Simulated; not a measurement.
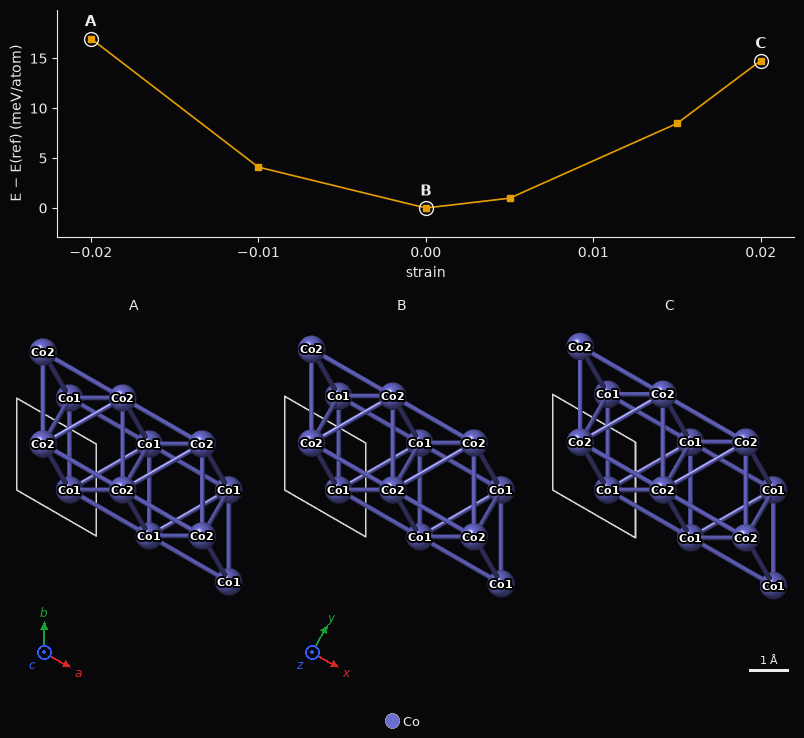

Energy scan for a crystal of Co (P6_3/mmc), in which the cell is strained equally along x and y, with the atoms kept at their fractional coordinates. x, y and z are the Cartesian axes of the input. The lettered frames are marked on the plot. Style: ball-and-stick. Shown: the cell of the calculation, repeated 3 × 2 × 2 with one cell outlined, along the c axis.

Computed with an electronic-structure code, DFT PBEsol, scalar-relativistic, plane waves, PAW. Settings: plane-wave cutoff 420 eV; k-point mesh 30 × 30 × 16; occupations gaussian; smearing width 0.15 eV; collinear spin. Energies (free energies at the smearing named) are counted from the relaxed crystal.

What does the scan show?

Of the computed points the lowest is at the strain 0.00, 0.0 meV/atom. The curvature at zero strain, (1/V) d²E/dε², is about 1200 GPa; it is C₁₁ + C₂₂ + 2C₁₂ with clamped ions. The distortion keeps the space group P6_3/mmc. At the strain −0.02 the cell of the drawing goes a 2.456 → 2.407 Å, b 2.456 → 2.407 Å.

The computed points:

```
strain  E − E(ref) (meV/atom)
−0.020                   17.0
−0.010                    4.1
 0.000                    0.0
 0.005                    1.0
 0.015                    8.5
 0.020                   14.8
```

Timing: 6 of the runs behind this (PBEsol single point; inputs of 2 atoms) needed 63 to 75 s of wall time each (median 65 s), on one thread of Intel Xeon Platinum 8259CL (Skylake/Cascade Lake). Launch command: `dft run input.yaml --threads 1 --pin off --max-ram 2560MiB --backend cpu --events-out ev --progress --plain --runs-dir out`. The hosts were shared with other jobs. The program was a development build.
